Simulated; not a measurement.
## Geometry relaxation, with input and output: In8HIN8 (part 1 of 4)

- system: In8HIN8 (slab, 36 atoms in the cell)
- method: DFT PBE, scalar-relativistic, plane waves, PAW, no spin polarisation

The structure derives from a Materials Project entry. The input holds or restrains some coordinates. Forces given for the steps count only the free coordinates. It belongs to a series of runs on one base structure; here: 2 HI a cell, inverted, over a bridge In-N site.

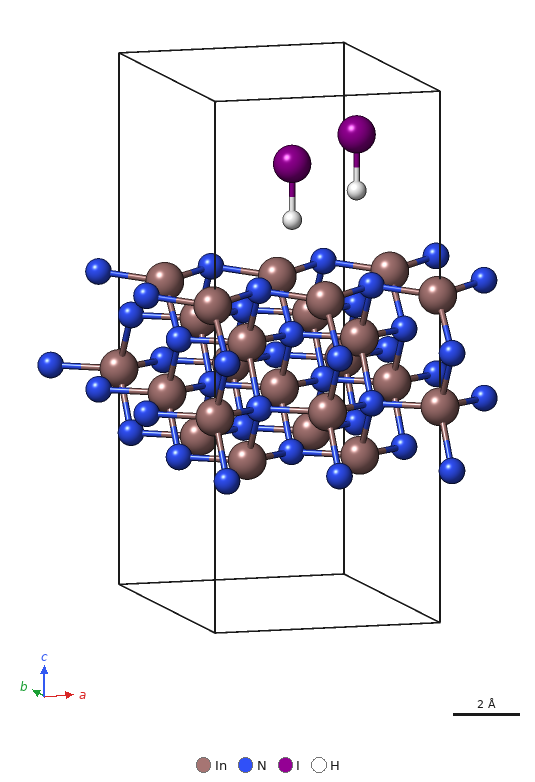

**Figure 1.** The structure as given in the input (ball-and-stick view of the cell of the calculation, with the vacuum cut short, seen slightly off an axis; bonded neighbours outside the cell are drawn too). An atom can appear more than once, as a periodic image.

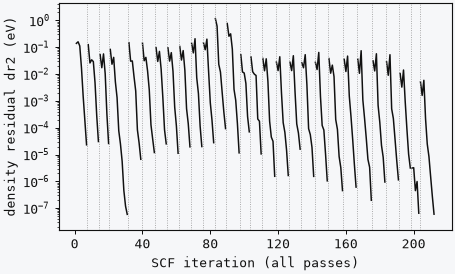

**Figure 2.** Convergence of the self-consistent field: density residual dr2 against the SCF iteration. The dotted lines part the SCF passes of the relaxation: geometry steps, rejected trials and re-solves on a re-selected basis. The 28 passes take 5 to 11 iterations each, 212 in all.

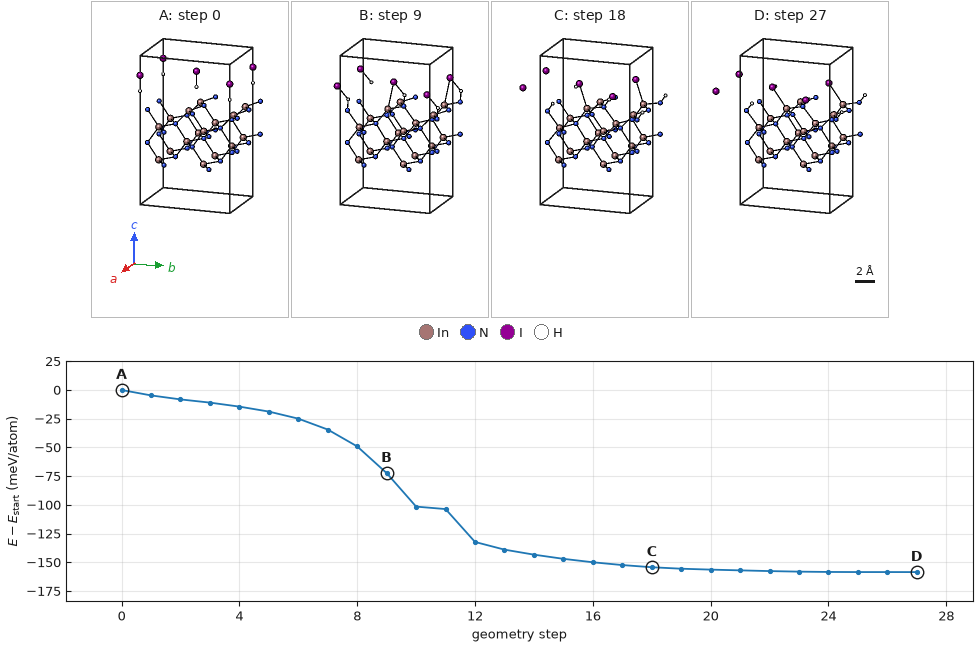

**Figure 3.** Frames of the restrained relaxation (ball-and-stick view of the cell of the calculation, with the vacuum cut short (origin shifted), with bonded neighbours outside it, seen slightly off an axis) above the curves, on which the letters mark them (the first geometry is step 0 here and step 1 in the log).

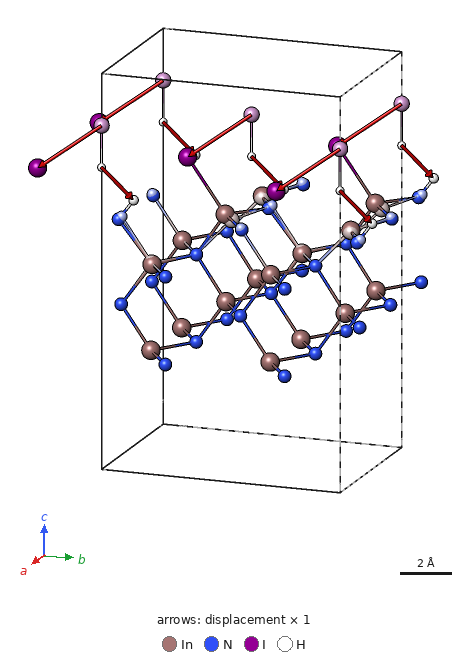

**Figure 4.** Start (faint) and end (solid) with the displacements as red arrows, at true length (ball-and-stick view of the cell of the calculation, with the vacuum cut short (origin shifted), with bonded neighbours outside it, seen slightly off an axis). The energy falls by 158 meV per atom in 27 geometry steps. The largest force component goes from 1.2 to 0.014 eV/Å. The largest moves, 3.05 Å, are those of I33 and I35. By element the largest moves are I 3.05 Å, H 2.04 Å, In 0.34 Å, N 0.17 Å. The cell stays as it was. Among the contacts that change: I33–H34 1.726 → 4.276 Å, In26–I35 4.290 → 2.772 Å, N29–H34 2.441 → 1.035 Å, In26–N32 2.084 → 2.181 Å. New bonds form: In26–I35 (4.29 → 2.77 Å), In27–I33 (4.29 → 2.77 Å), N29–H34 (2.44 → 1.04 Å), N32–H36 (2.44 → 1.04 Å). Bonds break: I33–H34 (1.73 → 4.28 Å), I35–H36 (1.73 → 4.28 Å). Among the angles that change: In20–N30–In26 101.7° → 114.2°, N24–In27–N29 115.4° → 103.1°, In18–N32–In26 101.7° → 112.9°. (Atoms are counted from 1 in the order of the input.)

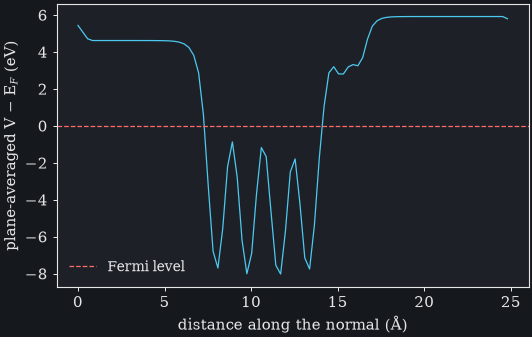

**Figure 5.** Plane average of the electrostatic potential energy of an electron across the cell, from the Fermi level. The vacuum level lies 5.92 eV above the Fermi level on the upper side and 4.62 eV on the lower.

The input that produced these results follows, with the program's output.

### Input
```yaml
crystal:
  lattice:
    - [7.140197943, 0.0, 0.0]
    - [0.0, 10.097764769, 0.0]
    - [0.0, 0.0, 25.0807484573]
  atoms:
    - { symbol: In, position: [0.25, 0.75, 0.3189697474] }
    - { symbol: In, position: [0.25, 0.25, 0.3189697474] }
    - { symbol: In, position: [0.75, 0.75, 0.3189697474] }
    - { symbol: In, position: [0.75, 0.25, 0.3189697474] }
    - { symbol: "N", position: [0.5, 0.875, 0.3189697474] }
    - { symbol: "N", position: [0.5, 0.375, 0.3189697474] }
    - { symbol: "N", position: [0.0, 0.875, 0.3189697474] }
    - { symbol: "N", position: [0.0, 0.375, 0.3189697474] }
    - { symbol: In, position: [0.5, 0.5, 0.3901418453] }
    - { symbol: In, position: [0.5, 0.0, 0.3901418453] }
    - { symbol: In, position: [0.0, 0.5, 0.3901418453] }
    - { symbol: In, position: [0.0, 0.0, 0.3901418453] }
    - { symbol: "N", position: [0.75, 0.625, 0.3901418453] }
    - { symbol: "N", position: [0.75, 0.125, 0.3901418453] }
    - { symbol: "N", position: [0.25, 0.625, 0.3901418453] }
    - { symbol: "N", position: [0.25, 0.125, 0.3901418453] }
    - { symbol: In, position: [0.75, 0.2527538668, 0.4633706627] }
    - { symbol: In, position: [0.75, 0.7527538668, 0.4633706627] }
    - { symbol: In, position: [0.25, 0.2527538668, 0.4633706627] }
    - { symbol: In, position: [0.25, 0.7527538668, 0.4633706627] }
    - { symbol: "N", position: [0.0, 0.3743315653, 0.4632575604] }
    - { symbol: "N", position: [0.0, 0.8743315653, 0.4632575604] }
    - { symbol: "N", position: [0.5, 0.3743315653, 0.4632575604] }
    - { symbol: "N", position: [0.5, 0.8743315653, 0.4632575604] }
    - { symbol: In, position: [0.0, 0.0232719427, 0.525415908] }
    - { symbol: In, position: [0.0, 0.5232719427, 0.525415908] }
    - { symbol: In, position: [0.5, 0.0232719427, 0.525415908] }
    - { symbol: In, position: [0.5, 0.5232719427, 0.525415908] }
    - { symbol: "N", position: [0.25, 0.1273557153, 0.5344968349] }
    - { symbol: "N", position: [0.25, 0.6273557153, 0.5344968349] }
    - { symbol: "N", position: [0.75, 0.1273557153, 0.5344968349] }
    - { symbol: "N", position: [0.75, 0.6273557153, 0.5344968349] }
    - { symbol: I, position: [0.375, 0.075313829, 0.6914140021] }
    - { symbol: H, position: [0.375, 0.075313829, 0.6226122276] }
    - { symbol: I, position: [0.875, 0.575313829, 0.6914140021] }
    - { symbol: H, position: [0.875, 0.575313829, 0.6226122276] }
basis:
  ecutwfc: 420
kpoints:
  mp_grid: { grid: [3, 2, 1] }
hamiltonian:
  xc: pbe
scf:
  occupations: { method: gaussian, width: 0.1 }
output:
  forces: true
  eigenvalues: true
relax:
  adjacent_minimum: "off"
  f_tol: 0.04
  max_steps: 100
  constraints: [{ sites: [0, 1, 2, 3, 4, 5, 6, 7, 8, 9, 10, 11, 12, 13, 14, 15] }]
efield:
  axis: 3
  dipole_correction: true
  ramp_width: 0.04
```

Launch command:
```bash
dft run input.yaml --threads 4 --pin off --max-ram 12288MiB --backend cpu --events-out ev --progress --plain --runs-dir out
```

### Log
```
Engine: dft, x86_64-unknown-linux-gnu
Pseudopotentials: kind: paw
Pseudopotential: In, paw, valence charge 13, recommended cutoff 420 eV (normal), In.paw
Pseudopotential: N, paw, valence charge 5, recommended cutoff 420 eV (normal), N.paw
Pseudopotential: I, paw, valence charge 17, recommended cutoff 420 eV (normal), I.paw
Pseudopotential: H, paw, valence charge 1, recommended cutoff 420 eV (normal), H.paw
Functional definition: PBE
  parameter kappa = 0.804
  parameter beta = 0.06672455060314922
  exchange = pbe_x(kappa = kappa, mu = beta*pi^2/3)
  correlation = pbe_c(beta = beta)
Crystal: 36 atoms, lattice volume = 1808.323 Å³
Basis set: ecut = 420 eV, 35321 PW (Γ), exchange–correlation on 96×144×360 points (8 copies of the dense FFT grid, shifted against one another)
Bands: 198, of which v1, the nominal top of the filled ones, is band 162 counted from 1 (161 counted from 0)
Symmetry: 2 space group operations
Space group: P1 (ITA 1), of the structure as read, at distance tolerance 1.2e-4 Å
k-points: 4 of 6 (time reversal used)
Non-local potential: In, projectors of the file, l = 0: 2, l = 1: 2, l = 2: 2, l = 3: 2
Non-local potential: N, projectors of the file, l = 0: 2, l = 1: 2, l = 2: 1
Non-local potential: I, projectors of the file, l = 0: 2, l = 1: 2, l = 2: 2, l = 3: 2
Non-local potential: H, projectors of the file, l = 0: 2, l = 1: 1
PAW form: soft (Blöchl's): semilocal exchange-correlation on the pseudo side does not see the compensation charge
PAW one-centre angular grid: In, 590 points (default); XC on 64 Gauss nodes
PAW one-centre angular grid: N, 110 points (default); XC on 64 Gauss nodes
PAW one-centre angular grid: I, 590 points (default); XC on 64 Gauss nodes
PAW one-centre angular grid: H, 110 points (default); XC on 64 Gauss nodes
Initial density: superposition of atomic densities (neutral atoms: chi_scale 0, normalization atom), corrected by the library's trained network
Initial wavefunctions: pseudopotential atomic-orbital guess
Functional: x = pbe(κ = 0.804, μ = 0.2195149727645171), c = pbe(β = 0.06672455060314922)
SCF iter   1: F=—  HF=-110750.468422 eV  |F-HF|=—  |Δ(HF+E_count)|=         —  Δρ=2.42e-3  dr2=1.40e-1  ethr=1.77e-3  p=-0.302 e·Å  D=-3.03e-2 V/Å  ΔV_dip=0.76 eV  dr2_dipole=3.40e-3  V_vac-E_F(+/−)=5.50/4.74 eV  ⟨swp⟩=6.0  Hψ=3333  notcnv=0  defer=41
efield: sawtooth ramp at fractional position 0.9852 (placed from the atoms, in the widest stretch of the axis that holds none; the zero of the levels goes with the place), width 0.0400; the density the first Hamiltonian is built on has a dipole p = -0.302 e·Å; the dipole correction subtracts the counter field D = -3.03e-2 V/Å, which shifts the + side's vacuum level by +0.76 eV against the − side's; the planar-averaged density in the ramp window peaks in size at 1.2e-5 e/Å³
preconditioner: auto → Resta (q_TF=auto, 2.049 Å⁻¹)  ε∞=2.3  [insulator: Δε(μ)=0.466 eV  Ē_g=13.504 eV  σ=0.100 eV  W_gap=1.00  n_scr=258 (ndim 8)  ℏωp=15.2 eV  f_vac=0.604  D(μ)=0.03/eV (n_scr^D=0)  ε∞_Penn≈2.3  vacuum switching on, ρ_ref=1.3e-2 e/Å³]
SCF iter   2: F=—  HF=-110750.478135 eV  |F-HF|=—  |Δ(HF+E_count)|=   9.71e-3  Δρ=2.04e-3  dr2=1.60e-1  ethr=4.33e-5  p=-0.271 e·Å  D=-2.71e-2 V/Å  ΔV_dip=0.68 eV  dr2_dipole=3.41e-2  V_vac-E_F(+/−)=5.43/4.75 eV  ⟨swp⟩=2.0  Hψ=1144  notcnv=0  defer=68
SCF iter   3: F=—  HF=-110750.473923 eV  |F-HF|=—  |Δ(HF+E_count)|=   4.21e-3  Δρ=1.31e-3  dr2=1.12e-1  ethr=4.33e-5  p=-0.390 e·Å  D=-3.90e-2 V/Å  ΔV_dip=0.98 eV  dr2_dipole=2.39e-2  V_vac-E_F(+/−)=5.61/4.63 eV  ⟨swp⟩=2.0  Hψ=899  notcnv=0  defer=68
SCF iter   4: F=—  HF=-110750.466096 eV  |F-HF|=—  |Δ(HF+E_count)|=   7.83e-3  Δρ=6.17e-4  dr2=1.70e-2  ethr=3.46e-5  p=-0.362 e·Å  D=-3.62e-2 V/Å  ΔV_dip=0.91 eV  dr2_dipole=2.19e-3  V_vac-E_F(+/−)=5.56/4.65 eV  ⟨swp⟩=1.0  Hψ=912  notcnv=0  defer=70
SCF iter   5: F=—  HF=-110750.465624 eV  |F-HF|=—  |Δ(HF+E_count)|=   4.72e-4  Δρ=2.00e-4  dr2=1.49e-3  ethr=5.26e-6  p=-0.364 e·Å  D=-3.64e-2 V/Å  ΔV_dip=0.91 eV  dr2_dipole=1.39e-4  V_vac-E_F(+/−)=5.56/4.65 eV  ⟨swp⟩=2.0  Hψ=810  notcnv=0  defer=70
SCF iter   6: F=—  HF=-110750.465814 eV  |F-HF|=—  |Δ(HF+E_count)|=   1.90e-4  Δρ=9.21e-5  dr2=1.86e-4  ethr=4.60e-7  p=-0.365 e·Å  D=-3.65e-2 V/Å  ΔV_dip=0.92 eV  dr2_dipole=9.06e-10  V_vac-E_F(+/−)=5.57/4.65 eV  ⟨swp⟩=2.0  Hψ=990  notcnv=0  defer=70
SCF iter   7: F=-110750.465858 eV  HF=-110750.465850 eV  |F-HF|=8.35e-6  |Δ(HF+E_count)|=   3.62e-5  Δρ=3.89e-5  dr2=2.31e-5  ethr=1.23e-8  p=-0.366 e·Å  D=-3.67e-2 V/Å  ΔV_dip=0.92 eV  dr2_dipole=5.19e-7  V_vac-E_F(+/−)=5.57/4.65 eV  ⟨swp⟩=15.8  Hψ=4749  notcnv=0
SCF 1 converged in 7 iterations: F = -110750.465858 eV  dr2 = 2.31e-5
  greatest PAW one-centre occupation: 0.999 electrons in one spin orbital (limit 2), on the I atom at site 34 (counted from 0), in its partial waves of l = 2
relax step   1: F+E_penalty+E_count = -110750.46585839 eV  Δ(F+E_penalty+E_count) = +0.000e0 eV  max|allowed force component| = 1.158e0 eV/Å  Δτ_max = 0.0000 Å  (7 SCF iters, dr2 threshold 4.00e-5 eV, accepted)
Initial density: handed on by an earlier stage of this run
Initial wavefunctions: those handed on with the density
iter 1 solved again at ethr=3.86e-5 eV; its pass at ethr=3.10e-3 eV (dr2=1.25e-1 eV) is discarded
SCF iter   1: F=—  HF=-110750.659604 eV  |F-HF|=—  |Δ(HF+E_count)|=         —  Δρ=3.36e-3  dr2=1.25e-1  ethr=3.86e-5  p=-0.366 e·Å  D=-3.67e-2 V/Å  ΔV_dip=0.92 eV  dr2_dipole=1.28e-3  V_vac-E_F(+/−)=5.57/4.65 eV  ⟨swp⟩=2.0  Hψ=2475  notcnv=0  defer=114
efield: sawtooth ramp at fractional position 0.9852 (handed on by an earlier solve), width 0.0400; the density the first Hamiltonian is built on has a dipole p = -0.366 e·Å; the dipole correction subtracts the counter field D = -3.67e-2 V/Å, which shifts the + side's vacuum level by +0.92 eV against the − side's; the planar-averaged density in the ramp window peaks in size at 2.8e-6 e/Å³
preconditioner: auto → Resta (q_TF=auto, 2.049 Å⁻¹)  ε∞=2.3  [insulator: Δε(μ)=0.436 eV  Ē_g=13.558 eV  σ=0.100 eV  W_gap=1.00  n_scr=258 (ndim 8)  ℏωp=15.2 eV  f_vac=0.604  D(μ)=0.06/eV (n_scr^D=0)  ε∞_Penn≈2.3  vacuum switching on, ρ_ref=1.3e-2 e/Å³]
SCF iter   2: F=—  HF=-110750.637350 eV  |F-HF|=—  |Δ(HF+E_count)|=   2.23e-2  Δρ=1.50e-3  dr2=2.60e-2  ethr=3.86e-5  p=-0.314 e·Å  D=-3.14e-2 V/Å  ΔV_dip=0.79 eV  dr2_dipole=5.71e-5  V_vac-E_F(+/−)=5.43/4.64 eV  ⟨swp⟩=2.0  Hψ=1304  notcnv=0  defer=114
SCF iter   3: F=—  HF=-110750.638747 eV  |F-HF|=—  |Δ(HF+E_count)|=   1.40e-3  Δρ=9.78e-4  dr2=3.41e-2  ethr=8.03e-6  p=-0.319 e·Å  D=-3.19e-2 V/Å  ΔV_dip=0.80 eV  dr2_dipole=4.38e-3  V_vac-E_F(+/−)=5.47/4.67 eV  ⟨swp⟩=2.0  Hψ=1032  notcnv=0  defer=114
SCF iter   4: F=—  HF=-110750.638461 eV  |F-HF|=—  |Δ(HF+E_count)|=   2.85e-4  Δρ=6.88e-4  dr2=2.93e-2  ethr=8.03e-6  p=-0.371 e·Å  D=-3.71e-2 V/Å  ΔV_dip=0.93 eV  dr2_dipole=8.46e-3  V_vac-E_F(+/−)=5.55/4.62 eV  ⟨swp⟩=2.0  Hψ=1051  notcnv=0  defer=115
SCF iter   5: F=—  HF=-110750.635964 eV  |F-HF|=—  |Δ(HF+E_count)|=   2.50e-3  Δρ=3.50e-4  dr2=4.77e-3  ethr=8.03e-6  p=-0.345 e·Å  D=-3.45e-2 V/Å  ΔV_dip=0.87 eV  dr2_dipole=8.40e-4  V_vac-E_F(+/−)=5.51/4.64 eV  ⟨swp⟩=1.0  Hψ=912  notcnv=0  defer=114
SCF iter   6: F=—  HF=-110750.635467 eV  |F-HF|=—  |Δ(HF+E_count)|=   4.98e-4  Δρ=9.42e-5  dr2=2.84e-4  ethr=1.47e-6  p=-0.337 e·Å  D=-3.37e-2 V/Å  ΔV_dip=0.84 eV  dr2_dipole=5.00e-5  V_vac-E_F(+/−)=5.49/4.65 eV  ⟨swp⟩=2.0  Hψ=837  notcnv=0  defer=114
SCF iter   7: F=-110750.635449 eV  HF=-110750.635466 eV  |F-HF|=1.69e-5  |Δ(HF+E_count)|=   7.51e-7  Δρ=3.60e-5  dr2=3.06e-5  ethr=2.59e-8  p=-0.335 e·Å  D=-3.35e-2 V/Å  ΔV_dip=0.84 eV  dr2_dipole=9.76e-7  V_vac-E_F(+/−)=5.49/4.65 eV  ⟨swp⟩=14.0  Hψ=4388  notcnv=0
SCF 2 converged in 7 iterations: F = -110750.635449 eV  dr2 = 3.06e-5
[... from here on the iterations of each SCF are left out, up to the last one ...]
relax step   2: F+E_penalty+E_count = -110750.63544911 eV  Δ(F+E_penalty+E_count) = -1.696e-1 eV  max|allowed force component| = 8.272e-1 eV/Å  Δτ_max = 0.1945 Å  (7 SCF iters, dr2 threshold 8.39e-5 eV, accepted)
[... from here on the SCF iterations and repeated set-up lines of each step are left out, up to the last step ...]
SCF 3 converged in 6 iterations: F = -110750.760724 eV  dr2 = 2.59e-5
relax step   3: F+E_penalty+E_count = -110750.76072383 eV  Δ(F+E_penalty+E_count) = -1.253e-1 eV  max|allowed force component| = 1.575e-1 eV/Å  Δτ_max = 0.1944 Å  (6 SCF iters, dr2 threshold 4.28e-5 eV, accepted)
SCF 4 converged in 11 iterations: F = -110750.861222 eV  dr2 = 5.92e-8
relax step   4: F+E_penalty+E_count = -110750.86122240 eV  Δ(F+E_penalty+E_count) = -1.005e-1 eV  max|allowed force component| = 3.418e-1 eV/Å  Δτ_max = 0.1959 Å  (11 SCF iters, accepted)
SCF 5 converged in 8 iterations: F = -110750.986710 eV  dr2 = 6.67e-6
relax step   5: F+E_penalty+E_count = -110750.98671048 eV  Δ(F+E_penalty+E_count) = -1.255e-1 eV  max|allowed force component| = 2.437e-1 eV/Å  Δτ_max = 0.1956 Å  (8 SCF iters, dr2 threshold 7.30e-6 eV, accepted)
SCF 6 converged in 8 iterations: F = -110751.141800 eV  dr2 = 1.19e-5
relax step   6: F+E_penalty+E_count = -110751.14179968 eV  Δ(F+E_penalty+E_count) = -1.551e-1 eV  max|allowed force component| = 4.001e-1 eV/Å  Δτ_max = 0.1952 Å  (8 SCF iters, dr2 threshold 3.02e-5 eV, accepted)
SCF 7 converged in 7 iterations: F = -110751.363698 eV  dr2 = 2.51e-5
relax step   7: F+E_penalty+E_count = -110751.36369835 eV  Δ(F+E_penalty+E_count) = -2.219e-1 eV  max|allowed force component| = 8.236e-1 eV/Å  Δτ_max = 0.1950 Å  (7 SCF iters, dr2 threshold 8.14e-5 eV, accepted)
SCF 8 converged in 7 iterations: F = -110751.705192 eV  dr2 = 1.12e-5
relax step   8: F+E_penalty+E_count = -110751.70519231 eV  Δ(F+E_penalty+E_count) = -3.415e-1 eV  max|allowed force component| = 1.363e0 eV/Å  Δτ_max = 0.1948 Å  (7 SCF iters, dr2 threshold 1.00e-4 eV, accepted)
SCF 9 converged in 7 iterations: F = -110752.233591 eV  dr2 = 1.94e-5
relax step   9: F+E_penalty+E_count = -110752.23359130 eV  Δ(F+E_penalty+E_count) = -5.284e-1 eV  max|allowed force component| = 2.068e0 eV/Å  Δτ_max = 0.1950 Å  (7 SCF iters, dr2 threshold 1.00e-4 eV, accepted)
SCF 10 converged in 7 iterations: F = -110753.069209 eV  dr2 = 1.99e-5
relax step  10: F+E_penalty+E_count = -110753.06920856 eV  Δ(F+E_penalty+E_count) = -8.356e-1 eV  max|allowed force component| = 2.801e0 eV/Å  Δτ_max = 0.1949 Å  (7 SCF iters, dr2 threshold 1.00e-4 eV, accepted)
SCF 11 converged in 7 iterations: F = -110754.118802 eV  dr2 = 2.78e-5
relax step  11: F+E_penalty+E_count = -110754.11880210 eV  Δ(F+E_penalty+E_count) = -1.050e0 eV  max|allowed force component| = 2.924e0 eV/Å  Δτ_max = 0.1937 Å  (7 SCF iters, dr2 threshold 1.00e-4 eV, accepted)
SCF 12 converged in 7 iterations: F = -110754.195931 eV  dr2 = 9.30e-5
relax step  12: F+E_penalty+E_count = -110754.19593100 eV  Δ(F+E_penalty+E_count) = -7.713e-2 eV  max|allowed force component| = 6.394e0 eV/Å  Δτ_max = 0.1947 Å  (7 SCF iters, dr2 threshold 1.00e-4 eV, accepted)
SCF 13 converged in 8 iterations: F = -110755.226107 eV  dr2 = 1.16e-5
relax step  13: F+E_penalty+E_count = -110755.22610725 eV  Δ(F+E_penalty+E_count) = -1.030e0 eV  max|allowed force component| = 1.156e0 eV/Å  Δτ_max = 0.1969 Å  (8 SCF iters, dr2 threshold 1.00e-4 eV, accepted)
SCF 14 converged in 6 iterations: F = -110755.466625 eV  dr2 = 7.04e-5
relax step  14: F+E_penalty+E_count = -110755.46662499 eV  Δ(F+E_penalty+E_count) = -2.405e-1 eV  max|allowed force component| = 7.617e-1 eV/Å  Δτ_max = 0.1948 Å  (6 SCF iters, dr2 threshold 8.35e-5 eV, accepted)
SCF 15 converged in 7 iterations: F = -110755.623714 eV  dr2 = 1.06e-5
relax step  15: F+E_penalty+E_count = -110755.62371381 eV  Δ(F+E_penalty+E_count) = -1.571e-1 eV  max|allowed force component| = 2.808e-1 eV/Å  Δτ_max = 0.1951 Å  (7 SCF iters, dr2 threshold 3.63e-5 eV, accepted)
SCF 16 converged in 8 iterations: F = -110755.754741 eV  dr2 = 1.55e-6
```

Timing: the PBE relaxation behind this (36 atoms in its input) took 16 min of wall time on 4 threads of Intel Xeon Platinum 8488C (Sapphire Rapids), with a peak memory of 5.1 GiB. The host was shared, and the program was a development build.
